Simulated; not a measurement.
# A series of single points on AlCu

System: AlCu (P4mm, 2 atoms in the cell).
Method: DFT r2SCAN, scalar-relativistic, plane waves, PAW, no spin polarisation.

The 8 runs differ only in the geometry, by a shift of atoms along one path in a fixed cell. The shift s is measured from run 5: Al1 moves along the Cartesian direction (−1.00, 0.00, 0.00). The structure derives from a Materials Project entry.

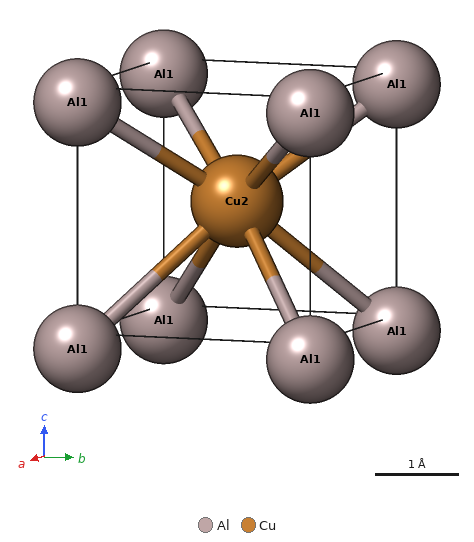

Figure 1. The structure of run 5 (ball-and-stick view of the cell of the calculation, set on other vectors, seen slightly off an axis; atoms are numbered from 1 in the order of the input).

### Input of run 5
```yaml
crystal:
  lattice:
    - [2.997509, 0.0, 0.0]
    - [0.0, 2.997509, 0.0]
    - [0.0, 0.0, 2.997509]
  atoms:
    - { symbol: Al, position: [-0.062551939, 0.0, 0.0] }
    - { symbol: Cu, position: [0.5, 0.5, 0.5] }
basis:
  ecutwfc: 500
kpoints:
  mp_grid: { grid: [16, 16, 16] }
hamiltonian:
  xc: r2scan
scf:
  occupations: { method: gaussian, width: 0.15 }
output:
  forces: true
  stress: true
  eigenvalues: true
```

Command:
```bash
dft run input.yaml --threads 1 --pin off --max-ram 2560MiB --backend cpu --events-out ev --progress --plain --runs-dir out
```

Lattice vectors (Å) and fractional positions of run 5:
```
   2.997509    0.000000    0.000000
   0.000000    2.997509    0.000000
   0.000000    0.000000    2.997509
Al -0.062552  0.000000  0.000000
Cu  0.500000  0.500000  0.500000
```

Run 7 differs from it as follows:
```diff
-    - { symbol: Al, position: [-0.062551939, 0.0, 0.0] }
+    - { symbol: Al, position: [-0.1251038779, 0.0, 0.0] }
```

### Results, with one run withheld

```csv
run,shift s of Al1 (Å),"free energy per atom, from the lowest run given (meV)",pressure (GPa),force along the path (eV/Å)
1,−0.6875,242.60,6.00,1.930
2,−0.4375,58.40,−2.07,0.995
3,−0.1250,0.00,−4.72,−0.249
4,−0.0625,11.69,−4.19,−0.499
5,0.0000,31.16,−3.30,−0.748
6,0.1250,93.32,−0.51,−1.239
7,0.1875,?,?,?
8,0.2500,185.68,3.55,−1.711
```

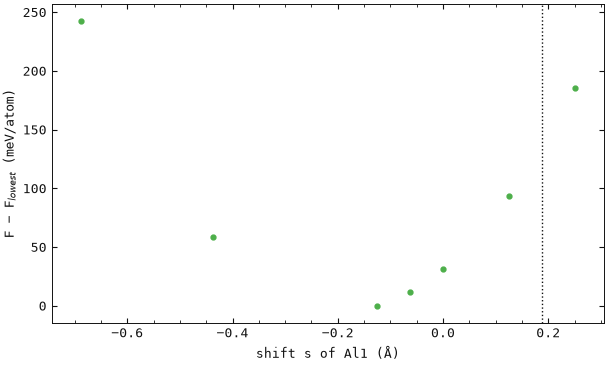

Figure 2. Free energy per atom of the runs given; the dotted line marks run 7.

Estimate the energy of run 7 from the others.

A cubic polynomial in the coordinate, fitted to the 7 runs given, misses them by at most 0.39 meV per atom. With x = s + 0.1339, it reads F = −0.74434 + 105.25 x + 988.87 x² + 8.2699 x³ (meV per atom). At run 7 it gives 135.51 meV per atom, and the run itself gives 135.81. The slope of the fit gives a force −dF/ds of −1.487 eV/Å along the path (summed over the atoms that move), and the printed forces give −1.479 eV/Å. The fit has its minimum at s = −0.1872 Å.

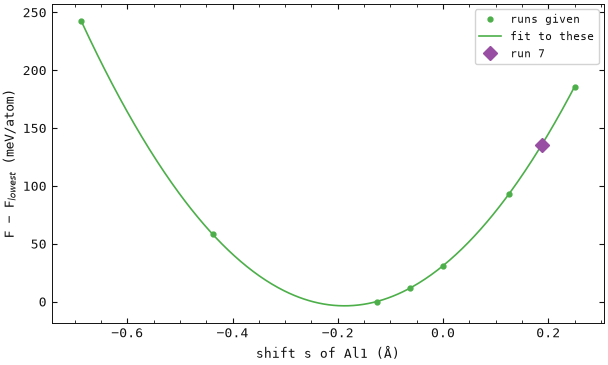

Figure 3. The fit and the withheld run.

### Output, shortened to warnings, some set-up lines, iterations and results (run 7)
```
Basis set: ecut = 500 eV, 691 PW (Γ), exchange–correlation on 96×96×96 points (64 copies of the dense FFT grid, shifted against one another)
Symmetry: 8 space group operations
k-points: 405 of 4096 (time reversal used)
Initial density: superposition of atomic densities (neutral atoms: chi_scale 0, normalization atom), corrected by the library's trained network
[...]
SCF iter   1: F=—  HF=-7171.703638 eV  |F-HF|=—  |Δ(HF+E_count)|=         —  Δρ=2.63e-2  dr2=1.29e-1  dr2_τ=7.32e-3  ethr=1.77e-3  ⟨swp⟩=4.1  Hψ=27183  notcnv=0
SCF iter   2: F=—  HF=-7171.709278 eV  |F-HF|=—  |Δ(HF+E_count)|=   5.64e-3  Δρ=1.56e-2  dr2=3.07e-2  dr2_τ=7.40e-4  ethr=5.86e-4  ⟨swp⟩=2.0  Hψ=13322  notcnv=0  defer=19
SCF iter   3: F=—  HF=-7171.693921 eV  |F-HF|=—  |Δ(HF+E_count)|=   1.54e-2  Δρ=2.56e-3  dr2=2.29e-3  dr2_τ=1.32e-5  ethr=1.39e-4  ⟨swp⟩=2.2  Hψ=10571  notcnv=0  defer=19
SCF iter   4: F=—  HF=-7171.693081 eV  |F-HF|=—  |Δ(HF+E_count)|=   8.40e-4  Δρ=1.02e-3  dr2=1.88e-4  dr2_τ=1.30e-6  ethr=1.04e-5  ⟨swp⟩=2.0  Hψ=9264  notcnv=0  defer=19
SCF iter   5: F=—  HF=-7171.693112 eV  |F-HF|=—  |Δ(HF+E_count)|=   3.16e-5  Δρ=1.83e-4  dr2=9.82e-6  dr2_τ=2.31e-7  ethr=8.56e-7  ⟨swp⟩=2.2  Hψ=8994  notcnv=0  defer=19
SCF iter   6: F=—  HF=-7171.693110 eV  |F-HF|=—  |Δ(HF+E_count)|=   2.56e-6  Δρ=1.01e-4  dr2=3.18e-6  dr2_τ=3.00e-8  ethr=4.46e-8  ⟨swp⟩=2.2  Hψ=8525  notcnv=0  defer=19
SCF iter   7: F=—  HF=-7171.693109 eV  |F-HF|=—  |Δ(HF+E_count)|=   4.44e-7  Δρ=3.07e-5  dr2=1.84e-7  dr2_τ=5.20e-10  ethr=1.44e-8  ⟨swp⟩=2.0  Hψ=7687  notcnv=0  defer=19
SCF iter   8: F=-7171.693109 eV  HF=-7171.693109 eV  |F-HF|=7.25e-9  |Δ(HF+E_count)|=   3.57e-9  Δρ=7.84e-6  dr2=1.03e-8  dr2_τ=5.28e-11  ethr=4.55e-10  ⟨swp⟩=4.2  Hψ=19809  …
SCF 1 converged in 8 iterations: F = -7171.693109 eV  dr2 = 1.03e-8
SCF converged after 8 iterations
Free energy (F): -7171.693109 eV
Harris-Foulkes:  -7171.693109 eV  (|F-HF|=7.25e-9)
Internal energy: -7171.686882 eV  (E = F + TS)
E sigma→0 (E₀):  -7171.689996 eV
Entropy (-TS):   -0.006228 eV (-3.114 meV/atom)
Fermi energy:    12.989554 eV
--- Per-component energies (eV) ---
  E_band       = -461.296439
  E_kinetic    = 324.272134
  E_local      = -5238.831534  (includes V_loc(G=0)·N_el)
  E_nonlocal   = 401.760092
  E_hartree    = 2344.468763
  E_xc         = -121.571365
  E_vxc        = -158.018978  (∫ρ·V_xc dr)
  E_paw        = -2148.849439  (= ΣΔE_a)
  E_vpaw       = -490.135421  (= ΣTr[D̂ρ^β])
  E_aug_tail   = 0.000149  (compensation charges beyond the density's cutoff)
  E_vtau       = 10.729433  (kinetic-family band-sum trace: ∫τ·v_τ [+ j·A + Jᵃ·Aᵃ] dr)
  E_ewald      = -2732.574466
  E_core_change = -0.361216  (= ΣΔE_core)
  E_smearing   = -0.006228  (= −TS)
  E_closure    = 0.000000  (closes the sum)
  Σ components = -7171.693109   (vs F -7171.693109, Δ=0.00e0)
--- Forces (eV/Å), atoms counted from 1 ---
  atom   1  Al     1.47897712     0.00000000     0.00000000
  atom   2  Cu    -1.47901136     0.00000000     0.00000000
  max |Σ_I F_I| component: 3.42e-5 eV/Å
--- Stress (GPa, compression-positive) ---
       -1.859414      -0.000000       0.000000
       -0.000000       2.988758       0.000000
        0.000000       0.000000       2.988758
  P = ⅓ Tr σ = 1.3727 GPa (13.727 kbar)
```

Time and hardware: 8 timed runs behind this (r2SCAN single point; inputs of 2 atoms) took 52 to 72 s of wall time each (median 54 s), on one thread of AMD EPYC (Zen 3). The hosts were shared, so the times are rough. The program was a development build.
